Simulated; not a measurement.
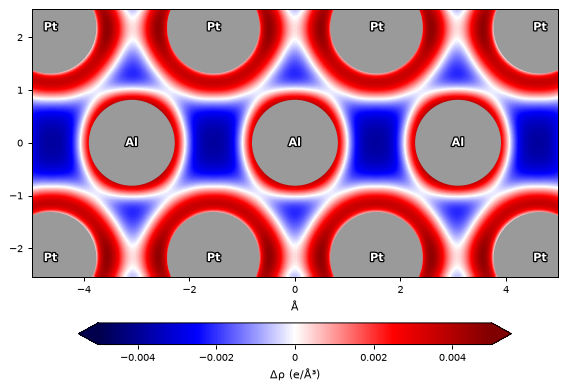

AlPt: difference of two self-consistent densities at the same geometry, ρ(LDA) − ρ(PBE), on the (011) plane of the conventional cell. Grey discs cover the cores, where the PAW densities can't be compared. Cores are masked to 0.8 Å (Al) and 0.9 Å (Pt).

Space group Pm-3m. Spin-orbit coupling, left out here, splits and shifts the levels of such heavy elements, by tenths of an eV up to several eV. The cell comes from a database of computed structures, not from a measurement.

Both runs: unnamed code, scalar-relativistic, plane waves and PAW, same cutoff, k-points and PAW files (made with PBE).

```
CELL_PARAMETERS angstrom
3.09155 0.00000 0.00000
0.00000 3.09155 0.00000
0.00000 0.00000 3.09155
ATOMIC_POSITIONS crystal
Al 0.00000 0.00000 0.00000
Pt 0.50000 0.50000 0.50000
```

Q: What differs between the two levels of theory?

A: Against PBE, and outside the masked cores, the largest gain, 0.005 e/Å³, lies 1.0 Å from a platinum nucleus, and the largest loss, 0.004 e/Å³, lies 1.5 Å from an aluminium nucleus and 2.2 Å from a platinum one.
- Bader charges are Al +2.03 and Pt −2.03 e with PBE and Al +1.95 and Pt −1.95 e with LDA. Among metals such charges hang on how the charge between the atoms is shared out.
- At this volume the pressure is 0 GPa with PBE and −10 GPa with LDA.

Run times: 10 s (LDA) and 11 s (base cell), on 1 thread of Arm Neoverse V2 (shared host).
